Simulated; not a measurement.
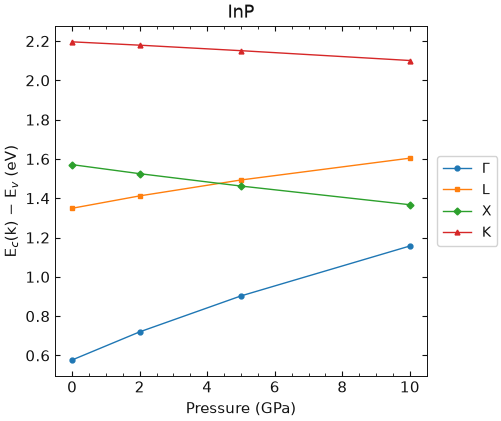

Lowest conduction level at each named k point, counted from the valence-band top at Γ.

System: zincblende InP, space group F-43m, 2 atoms in the primitive cell. Cell and atoms are relaxed at each pressure; at 0 GPa, cubic a = 5.827 Å. Method: LDA, built-in PAW, no spin polarisation, no spin-orbit coupling, 8×8×8 k mesh, 420 eV cutoff, Fermi-Dirac smearing of 0.05 eV.

Q: How does each level move from 0 GPa to 10 GPa?

A: Γ rises by 0.58 eV, L rises by 0.25 eV, X falls by 0.20 eV and K falls by 0.10 eV.

Q: Which of these conduction levels is lowest, and does that change?

A: The lowest is the one at Γ, over the whole range, so among these points the gap stays direct.

Q: What are the pressure coefficients?

A: Straight lines through the points have slopes of +57 at Γ, +25 at L, −20 at X and −10 at K (meV per GPa).

The values:
```csv
pressure,Γ (eV),L (eV),X (eV),K (eV),volume (Å³/atom)
0 GPa,0.58,1.35,1.57,2.20,24.73
2 GPa,0.72,1.41,1.52,2.18,24.08
5 GPa,0.90,1.49,1.46,2.15,23.27
10 GPa,1.16,1.60,1.37,2.10,22.17
```

Spin-orbit coupling is left out, which matters for In. The PAW data sets were made with another functional. LDA, GGA and most meta-GGA functionals understate gaps.

Run times: 4 timed runs behind this (LDA cell relaxation; inputs of 2 atoms) took 4.5 to 6 s of wall time each, on 2 threads of Arm Neoverse V2. Launch command: `dft run input.yaml --threads 2 --pin off --max-ram 5632MiB --backend cpu --events-out ev --progress --plain --runs-dir out`. The hosts were shared, and the program was a development build.
